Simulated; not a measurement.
# Single-point calculation of HfS2 (part 2 of 2)

Continued. System: HfS2 (slab, 18 atoms in the cell). Method: DFT PBEsol, scalar-relativistic, plane waves, PAW, no spin polarisation; cutoff 420 eV, 7×3×1 k-mesh, Gaussian smearing of 0.05 eV. The structure derives from a Materials Project entry. It belongs to a series of runs on one base structure; here: (1 0 2) slab cut from the bulk.

Geometry of the input (Å; fractional positions):
```
3.5923  0.0000  0.0000
0.0000  8.6065  0.0000
0.0000  0.0000  27.5116
S  0.0000  0.2906  0.2726
S  0.5000  0.9707  0.3228
Hf 0.5000  0.2613  0.3367
S  0.5000  0.5519  0.3507
S  0.0000  0.2320  0.4009
Hf 0.0000  0.5226  0.4149
S  0.0000  0.8132  0.4289
S  0.5000  0.4934  0.4790
Hf 0.5000  0.7840  0.4930
S  0.5000  0.0746  0.5070
S  0.0000  0.7547  0.5571
Hf 0.0000  0.0453  0.5711
S  0.0000  0.3359  0.5851
S  0.5000  0.0160  0.6353
Hf 0.5000  0.3066  0.6493
S  0.5000  0.5972  0.6633
S  0.0000  0.2773  0.7134
Hf 0.0000  0.5679  0.7274
```

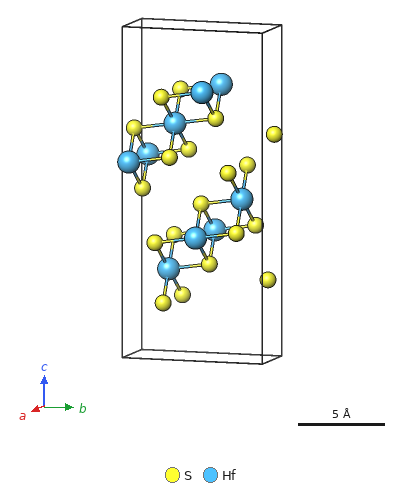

The input geometry (ball-and-stick view of the cell of the calculation, with the vacuum cut short, seen slightly off an axis). An atom can appear more than once, as a periodic image.

The program's output, continued
```
SCF iter   1: F=—  HF=-104227.891688 eV  |F-HF|=—  |Δ(HF+E_count)|=         —  Δρ=1.39e-2  dr2=3.77e1  ethr=1.77e-3  p=0.582 e·Å  D=1.24e-1 V/Å  ΔV_dip=-3.41 eV  dr2_dipole=2.96e1  V_vac-E_F(+/−)=3.79/7.20 eV  ⟨swp⟩=7.0  Hψ=4314  notcnv=0  defer=53
efield: sawtooth ramp at fractional position 0.9800 (placed from the atoms, in the widest stretch of the axis that holds none; the zero of the levels goes with the place), width 0.0400; the density the first Hamiltonian is built on has a dipole p = 0.582 e·Å; the dipole correction subtracts the counter field D = 1.24e-1 V/Å, which shifts the + side's vacuum level by -3.41 eV against the − side's; the planar-averaged density in the ramp window peaks in size at 5.0e-5 e/Å³
preconditioner: auto → LDOS  [metal: Δε(μ)=0.041 eV  Ē_g=10.964 eV  σ=0.050 eV  W_gap=0.39  n_scr=146 (ndim 8)  ℏωp=17.1 eV  f_vac=0.503  D(μ)=16.29/eV (n_scr^D=78)  β→1.0]
SCF iter   2: F=—  HF=-104228.145024 eV  |F-HF|=—  |Δ(HF+E_count)|=   2.53e-1  Δρ=1.64e-2  dr2=2.28e1  ethr=1.77e-3  p=0.419 e·Å  D=8.92e-2 V/Å  ΔV_dip=-2.45 eV  dr2_dipole=1.73e1  V_vac-E_F(+/−)=4.07/6.52 eV  ⟨swp⟩=2.0  Hψ=1643  notcnv=0  defer=121
SCF iter   3: F=—  HF=-104227.649801 eV  |F-HF|=—  |Δ(HF+E_count)|=   4.95e-1  Δρ=1.04e-2  dr2=1.11e1  ethr=1.77e-3  p=0.457 e·Å  D=9.72e-2 V/Å  ΔV_dip=-2.67 eV  dr2_dipole=8.41e0  V_vac-E_F(+/−)=4.02/6.69 eV  ⟨swp⟩=2.0  Hψ=1069  notcnv=0  defer=120
SCF iter   4: F=—  HF=-104227.481927 eV  |F-HF|=—  |Δ(HF+E_count)|=   1.68e-1  Δρ=4.29e-3  dr2=9.56e-1  ethr=1.77e-3  p=0.501 e·Å  D=1.07e-1 V/Å  ΔV_dip=-2.93 eV  dr2_dipole=6.40e-1  V_vac-E_F(+/−)=3.95/6.88 eV  ⟨swp⟩=2.0  Hψ=1195  notcnv=0  defer=84
SCF iter   5: F=—  HF=-104227.462316 eV  |F-HF|=—  |Δ(HF+E_count)|=   1.96e-2  Δρ=1.99e-3  dr2=1.85e-1  ethr=4.19e-4  p=0.493 e·Å  D=1.05e-1 V/Å  ΔV_dip=-2.88 eV  dr2_dipole=1.24e-1  V_vac-E_F(+/−)=3.94/6.83 eV  ⟨swp⟩=1.1  Hψ=1088  notcnv=0  defer=114
SCF iter   6: F=—  HF=-104227.461609 eV  |F-HF|=—  |Δ(HF+E_count)|=   7.07e-4  Δρ=2.00e-3  dr2=4.58e-1  ethr=8.11e-5  p=0.471 e·Å  D=1.00e-1 V/Å  ΔV_dip=-2.76 eV  dr2_dipole=3.27e-1  V_vac-E_F(+/−)=4.01/6.77 eV  ⟨swp⟩=2.0  Hψ=1286  notcnv=0  defer=114  recentre
SCF iter   7: F=—  HF=-104227.456189 eV  |F-HF|=—  |Δ(HF+E_count)|=   5.42e-3  Δρ=3.82e-4  dr2=1.08e-2  ethr=8.11e-5  p=0.475 e·Å  D=1.01e-1 V/Å  ΔV_dip=-2.78 eV  dr2_dipole=4.48e-3  V_vac-E_F(+/−)=4.03/6.80 eV  ⟨swp⟩=1.0  Hψ=982  notcnv=0  defer=114
SCF iter   8: F=—  HF=-104227.456239 eV  |F-HF|=—  |Δ(HF+E_count)|=   4.98e-5  Δρ=3.56e-4  dr2=1.82e-2  ethr=4.73e-6  p=0.474 e·Å  D=1.01e-1 V/Å  ΔV_dip=-2.77 eV  dr2_dipole=1.25e-2  V_vac-E_F(+/−)=4.03/6.81 eV  ⟨swp⟩=1.9  Hψ=1005  notcnv=0  defer=114
SCF iter   9: F=—  HF=-104227.456059 eV  |F-HF|=—  |Δ(HF+E_count)|=   1.80e-4  Δρ=9.88e-5  dr2=5.44e-4  ethr=4.73e-6  p=0.471 e·Å  D=1.00e-1 V/Å  ΔV_dip=-2.76 eV  dr2_dipole=1.79e-4  V_vac-E_F(+/−)=4.04/6.80 eV  ⟨swp⟩=1.0  Hψ=982  notcnv=0  defer=114
SCF iter  10: F=—  HF=-104227.456039 eV  |F-HF|=—  |Δ(HF+E_count)|=   2.02e-5  Δρ=6.41e-5  dr2=1.27e-4  ethr=2.38e-7  p=0.471 e·Å  D=1.00e-1 V/Å  ΔV_dip=-2.76 eV  dr2_dipole=3.53e-7  V_vac-E_F(+/−)=4.04/6.80 eV  ⟨swp⟩=2.0  Hψ=1004  notcnv=0  defer=114
SCF iter  11: F=—  HF=-104227.456026 eV  |F-HF|=—  |Δ(HF+E_count)|=   1.37e-5  Δρ=3.44e-5  dr2=6.28e-5  ethr=5.57e-8  p=0.470 e·Å  D=1.00e-1 V/Å  ΔV_dip=-2.75 eV  dr2_dipole=7.75e-6  V_vac-E_F(+/−)=4.05/6.80 eV  ⟨swp⟩=2.0  Hψ=1308  notcnv=0  defer=114
SCF iter  12: F=—  HF=-104227.455840 eV  |F-HF|=—  |Δ(HF+E_count)|=   1.85e-4  Δρ=1.66e-5  dr2=1.10e-5  ethr=2.75e-8  p=0.470 e·Å  D=1.00e-1 V/Å  ΔV_dip=-2.75 eV  dr2_dipole=9.41e-8  V_vac-E_F(+/−)=4.05/6.80 eV  ⟨swp⟩=1.2  Hψ=1072  notcnv=0  defer=114
SCF iter  13: F=—  HF=-104227.455840 eV  |F-HF|=—  |Δ(HF+E_count)|=   3.72e-7  Δρ=4.42e-6  dr2=6.50e-7  ethr=4.84e-9  p=0.470 e·Å  D=1.00e-1 V/Å  ΔV_dip=-2.75 eV  dr2_dipole=1.04e-8  V_vac-E_F(+/−)=4.05/6.80 eV  ⟨swp⟩=2.0  Hψ=1216  notcnv=0  defer=114
SCF iter  14: F=—  HF=-104227.455840 eV  |F-HF|=—  |Δ(HF+E_count)|=   7.10e-8  Δρ=1.87e-6  dr2=1.13e-7  ethr=2.85e-10  p=0.470 e·Å  D=1.00e-1 V/Å  ΔV_dip=-2.75 eV  dr2_dipole=5.19e-9  V_vac-E_F(+/−)=4.05/6.80 eV  ⟨swp⟩=2.0  Hψ=1326  notcnv=0  defer=114
SCF iter  15: F=-104227.455840 eV  HF=-104227.455840 eV  |F-HF|=1.98e-8  |Δ(HF+E_count)|=   1.70e-8  Δρ=9.55e-7  dr2=2.80e-8  ethr=4.39e-11  p=0.470 e·Å  D=1.00e-1 V/Å  ΔV_dip=-2.75 eV  dr2_dipole=7.65e-9  V_vac-E_F(+/−)=4.05/6.80 eV  ⟨swp⟩=21.9  Hψ=9488  notcnv=0
SCF 1 converged in 15 iterations: F = -104227.455840 eV  dr2 = 2.80e-8
  greatest PAW one-centre occupation: 0.998 electrons in one spin orbital (limit 2), on the Hf atom at site 17 (counted from 0), in its partial waves of l = 3
WARN: The output density's exchange-correlation potential varies sharply where the density is thin. Do not read a vacuum level from v_tot or v_xc, or from such a field of the output density. On a cell that repeats whose density bears no net charge and no dipole along the vacuum's axis use v_es (v_loc + v_h of the components); under efield.dipole_correction with no amplitude use v_es + v_field, which holds any external_charges[].barrier, or the levels of the report's work_function block, which leave it out; under a non-zero efield.amplitude the vacuum is tilted and has no level; on a cell that repeats and bears such a dipole with no correction it is tilted too, and efield.dipole_correction with no amplitude gives each side of its ramp a level where efield: is served; in a cell that repeats whose density bears a net charge (total_charge, or a fill off its count) it is curved and has none; of a slab under crystal.periodic whose density bears no net charge use v_es, which has a level on each side, short of where the two are joined; of another it falls or rises all the way out and has none; of a slab beside external_charges read slab_vacuum_level instead, which it has where they leave it neutral. The grid or the basis barely resolves most such structure, and the values can differ between equally converged runs; as a rule a tighter scf.convergence.dr2_threshold does not remove it. Where the density itself ripples (under the LDA too) a higher basis.ecutwfc lessens it. The files hold the spikes' plane waves up to the density's cutoff. Files: v_tot_of_output_density and the like, and their columns of v_z.tsv (output.write_potential); v_xc_of_output_density and the like, and their columns of v_comp_z.tsv (output.write_potential_components). Measured: with its Gaussian average of σ = 0.25 Å subtracted twice, the exchange-correlation potential is over 0.1 eV at 806 of the grid points where the equally averaged density (valence and model cores) is under 1e-3 e/Å³, and 0.369 eV at the most among them, at an averaged density of 4.5e-4 e/Å³. The input density's (outcome.potential() and, of a run that writes arrays, v_tot and v_xc) is over 0.1 eV, so measured, at 806 points of its own thin density, 0.369 eV at the most. See output.write_potential in the manual, Limitations
SCF converged after 15 iterations
Free energy (F): -104227.455840 eV
Harris-Foulkes:  -104227.455840 eV  (|F-HF|=1.98e-8)
Internal energy: -104227.431742 eV  (E = F + TS)
E sigma→0 (E₀):  -104227.443791 eV
Entropy (-TS):   -0.024098 eV (-1.339 meV/atom)
Fermi energy:    1.619278 eV
Dipole field:    D = 0.100107 V/Å  (p = 0.470555 e·Å, saw-weighted, corrected)
Work function:   Φ+ = 4.0446 eV   Φ− = 6.7987 eV
Levels:          The Fermi level and band energies are counted from a zero that moves with the ramp; work functions are not
--- Per-component energies (eV) ---
  E_band       = -3044.853202
  E_kinetic    = 3798.411484
  E_local      = -247049.215147  (includes V_loc(G=0)·N_el)
  E_nonlocal   = -7085.484405
  E_hartree    = 120731.933242
  E_xc         = -2929.334800
  E_vxc        = -2630.301379  (∫ρ·V_xc dr)
  E_paw        = -47848.488604  (= ΣΔE_a)
  E_vpaw       = 8470.206382  (= ΣTr[D̂ρ^β])
  E_aug_tail   = 0.000011  (compensation charges beyond the density's cutoff)
  E_efield     = 0.023553  (sawtooth field / dipole correction)
  E_vefield    = -12.343708  (∫n·V_field dr)
  E_ewald      = 76146.472984
  E_core_change = 8.249941  (= ΣΔE_core)
  E_smearing   = -0.024098  (= −TS)
  E_closure    = 0.000000  (closes the sum)
  Σ components = -104227.455840   (vs F -104227.455840, Δ=0.00e0)
--- Forces (eV/Å), atoms counted from 1 ---
  atom   1  S      0.00000000    -0.50734349     0.86082269
  atom   2  S      0.00000000     1.00092387    -0.10377713
  atom   3  Hf     0.00000000    -0.91001935    -1.14087441
  atom   4  S      0.00000000     0.41816806     0.27011193
  atom   5  S      0.00000000     0.27435963     0.51036019
  atom   6  Hf     0.00000000    -0.53221271    -0.56853151
  atom   7  S      0.00000000     0.24409094     0.21735949
  atom   8  S      0.00000000     0.18114480     0.29322891
  atom   9  Hf     0.00000000    -0.32660890    -0.56916955
  atom  10  S      0.00000000     0.18550263     0.30836318
  atom  11  S      0.00000000     0.12608420     0.31967301
  atom  12  Hf     0.00000000    -0.24252129    -0.61728332
  atom  13  S      0.00000000     0.21309378     0.37098908
  atom  14  S      0.00000000     0.15026713     0.42125340
  atom  15  Hf     0.00000000    -0.25119106    -1.07623356
  atom  16  S      0.00000000     0.32139434     0.63306933
  atom  17  S      0.00000000     1.08376318     0.98808186
  atom  18  Hf     0.00000000    -1.42891214    -1.11745068
  max |Σ_I F_I| component: 1.64e-5 eV/Å
--- Stress (GPa, compression-positive) ---
       -1.389649       0.000000       0.000000
        0.000000      -1.049803      -0.132778
        0.000000      -0.132778      -0.449214
  P = ⅓ Tr σ = -0.9629 GPa (-9.629 kbar)
--- Band table (eV; the first three rows and the last of 8) ---
  k-point 0: bands = ["-62.1660", "-61.2323", "-60.9534", "-60.6653", "-60.3266", "-59.7478", "-30.9190", "-30.7983", "-30.5634", "-29.9606", "-29.9101", "-29.8801", "-29.6668", "-29.6394", "-29.5723", "-29.3736", "-29.3519", "-29.2837", "-29.0368", "-29.0057", "-28.9500", "-28.4472", "-28.4240", "-28.3739", "-12.4727", "-12.2151", "-12.1703", "-12.1490", "-12.1392", "-12.1316", "-12.0943", "-12.0631", "-11.8068", "-11.6071", "-11.4211", "-11.3363", "-11.1942", "-11.1844", "-11.1795", "-11.1746", "-11.1707", "-11.1325", "-11.0600", "-11.0266", "-10.9162", "-10.9099", "-10.9003", "-10.8987", "-10.8958", "-10.8891", "-10.7778", "-10.7190", "-10.6629", "-10.6278", "-10.6121", "-10.6095", "-10.6076", "-10.6014", "-10.5499", "-10.3983", "-10.3690", "-10.2895", "-10.2731", "-10.2730", "-10.2691", "-10.2671", "-10.2620", "-10.0801", "-9.9257", "-9.8239", "-9.7141", "-9.6961", "-9.6959", "-9.6937", "-9.6906", "-9.6709", "-9.2755", "-9.1252", "-4.1287", "-3.8554", "-3.4505", "-3.1476", "-3.0014", "-2.7953", "-2.6507", "-2.3278", "-2.1798", "-2.1244", "-2.0570", "-1.7539", "-1.7144", "-1.6731", "-1.6613", "-1.4308", "-1.4003", "-1.1406", "-1.1062", "-0.8225", "-0.5984", "-0.5471", "-0.4330", "-0.3189", "-0.0645", "-0.0130", "0.0115", "0.3439", "0.3927", "0.7445", "0.7868", "1.1351", "1.3269", "1.3815", "1.3820", "1.6310", "1.6943", "2.0191", "2.0557", "2.3146", "2.4340", "2.6617", "2.7042", "3.0101", "3.1391", "3.4643", "3.7316", "3.8701", "3.9568", "4.4198", "4.4440", "4.8450", "4.9202", "4.9922", "5.2660", "5.3574", "5.6790", "5.7744", "5.8988"]
  k-point 1: bands = ["-62.1660", "-61.2323", "-60.9534", "-60.6653", "-60.3266", "-59.7478", "-30.9190", "-30.7983", "-30.5634", "-29.9606", "-29.9101", "-29.8801", "-29.6668", "-29.6394", "-29.5723", "-29.3736", "-29.3519", "-29.2837", "-29.0368", "-29.0057", "-28.9500", "-28.4472", "-28.4240", "-28.3739", "-12.4414", "-12.2164", "-12.1659", "-12.1490", "-12.1382", "-12.1316", "-12.0942", "-12.0631", "-11.8243", "-11.5961", "-11.4573", "-11.2962", "-11.1944", "-11.1844", "-11.1795", "-11.1750", "-11.1707", "-11.1660", "-11.0800", "-11.0148", "-10.9158", "-10.9003", "-10.8987", "-10.8958", "-10.8891", "-10.8727", "-10.8023", "-10.7412", "-10.6638", "-10.6278", "-10.6121", "-10.6095", "-10.6076", "-10.6014", "-10.5253", "-10.4243", "-10.3759", "-10.2894", "-10.2731", "-10.2730", "-10.2691", "-10.2620", "-10.2313", "-10.1120", "-9.9329", "-9.8310", "-9.7140", "-9.6961", "-9.6956", "-9.6937", "-9.6906", "-9.6583", "-9.2823", "-9.1334", "-4.1373", "-3.6781", "-3.3458", "-3.1109", "-3.0132", "-2.7062", "-2.5586", "-2.2732", "-2.1805", "-2.1650", "-1.9687", "-1.8765", "-1.7724", "-1.6574", "-1.6371", "-1.4344", "-1.4188", "-1.1514", "-1.1090", "-0.8862", "-0.7251", "-0.5536", "-0.4367", "-0.4294", "-0.1226", "-0.0063", "0.0088", "0.1840", "0.3575", "0.5151", "0.7998", "1.0525", "1.2382", "1.3695", "1.3902", "1.6277", "1.7165", "2.0266", "2.0616", "2.3623", "2.4955", "2.6756", "2.6834", "2.9610", "3.1438", "3.4478", "3.7131", "3.9508", "4.0474", "4.4466", "4.4543", "4.7746", "4.8664", "5.0011", "5.1480", "5.4324", "5.6281", "5.6771", "5.8119"]
  k-point 2: bands = ["-62.1653", "-61.2315", "-60.9527", "-60.6645", "-60.3259", "-59.7470", "-30.9169", "-30.7949", "-30.5876", "-29.9559", "-29.9105", "-29.9060", "-29.6625", "-29.6360", "-29.6018", "-29.3694", "-29.3487", "-29.3130", "-29.0324", "-29.0029", "-28.9792", "-28.4429", "-28.4213", "-28.4029", "-12.3596", "-12.2109", "-12.1651", "-12.1468", "-12.1330", "-12.1319", "-12.0665", "-12.0619", "-11.6924", "-11.5650", "-11.3466", "-11.3074", "-11.1926", "-11.1861", "-11.1742", "-11.1729", "-11.1518", "-11.0904", "-11.0377", "-10.9990", "-10.9353", "-10.9144", "-10.8999", "-10.8991", "-10.8924", "-10.8384", "-10.7426", "-10.7109", "-10.6537", "-10.6265", "-10.6117", "-10.6103", "-10.6054", "-10.5871", "-10.5236", "-10.3946", "-10.3601", "-10.3020", "-10.2880", "-10.2726", "-10.2719", "-10.2665", "-10.1875", "-10.0770", "-9.9384", "-9.8156", "-9.7138", "-9.7060", "-9.6967", "-9.6945", "-9.6927", "-9.6340", "-9.2792", "-9.0941", "-3.9096", "-3.6791", "-3.2643", "-3.1582", "-2.9326", "-2.8239", "-2.6722", "-2.4764", "-2.3304", "-2.1242", "-2.0503", "-1.9511", "-1.8032", "-1.6567", "-1.5880", "-1.5327", "-1.3901", "-1.2921", "-1.1586", "-1.0052", "-0.8700", "-0.7175", "-0.7013", "-0.5539", "-0.4933", "-0.2138", "-0.0738", "-0.0204", "0.1682", "0.3984", "0.5659", "0.7870", "1.0973", "1.2929", "1.4589", "1.6033", "1.7752", "1.8576", "2.0199", "2.6381", "2.6805", "2.8918", "3.0920", "3.3131", "3.4705", "3.5469", "3.8257", "4.0117", "4.0572", "4.3914", "4.4687", "4.6495", "4.9829", "5.0651", "5.1768", "5.6029", "5.6837", "5.7514", "5.8397"]
  k-point 7: bands = ["-62.1628", "-61.2286", "-60.9498", "-60.6616", "-60.3230", "-59.7441", "-30.9084", "-30.7806", "-30.6846", "-30.0300", "-29.9396", "-29.8890", "-29.7165", "-29.6492", "-29.6210", "-29.4275", "-29.3559", "-29.3340", "-29.0939", "-29.0164", "-28.9907", "-28.5177", "-28.4277", "-28.4084", "-12.2082", "-12.1911", "-12.1782", "-12.1359", "-12.1353", "-12.0939", "-12.0617", "-11.6099", "-11.4736", "-11.2894", "-11.2550", "-11.1964", "-11.1878", "-11.1790", "-11.1726", "-11.1531", "-11.0392", "-10.9877", "-10.9355", "-10.9098", "-10.9082", "-10.8997", "-10.8983", "-10.8763", "-10.8255", "-10.7233", "-10.6751", "-10.6262", "-10.6215", "-10.6188", "-10.6122", "-10.6100", "-10.5375", "-10.5120", "-10.3882", "-10.3280", "-10.2927", "-10.2832", "-10.2811", "-10.2733", "-10.2710", "-10.1896", "-10.1787", "-9.9198", "-9.8736", "-9.7197", "-9.7081", "-9.7073", "-9.6972", "-9.6934", "-9.6671", "-9.6190", "-9.1107", "-8.9284", "-4.1108", "-4.0795", "-3.5225", "-3.4535", "-3.1035", "-2.9081", "-2.6779", "-2.6260", "-2.4045", "-2.2712", "-2.1621", "-2.0714", "-2.0169", "-1.8195", "-1.7103", "-1.6224", "-1.5338", "-1.4746", "-1.3156", "-1.2628", "-1.1203", "-1.0802", "-0.9221", "-0.8551", "-0.7700", "-0.6776", "-0.5890", "-0.4229", "-0.2979", "-0.2193", "0.0764", "0.1860", "0.5559", "0.6404", "1.1433", "1.3929", "1.6356", "1.6878", "1.8253", "2.6416", "2.7696", "3.0685", "3.3988", "3.4309", "3.5474", "4.0282", "4.2978", "4.6004", "4.6559", "4.7825", "4.9500", "5.1027", "5.2503", "5.4430", "5.4965", "5.5863", "6.1386", "6.2180", "6.4034"]
```

Key numbers

| quantity | value |
| --- | --- |
| outcome | converged |
| electrons treated | 228 |
| free energy | −104227.4558 eV |
| work function, top face | 4.04 eV |
| work function, bottom face | 6.80 eV |
| Fermi energy | 1.619 eV |
| gap on the k-point mesh | none (metallic) |
| work function (upper face) | 4.04 eV |
| largest force (length of the vector) | 1.814 eV/Å |
| hardware | 2 threads of Intel Xeon @ 2.70GHz, 189 GiB of memory available, shared host |
| wall time | 81 s (CPU time 2.6 min) |
| peak memory | 1.8 GiB |

Notes

The program warns: the exchange-correlation potential is rough where the density is thin. Spin–orbit coupling is left out, which matters for Hf.
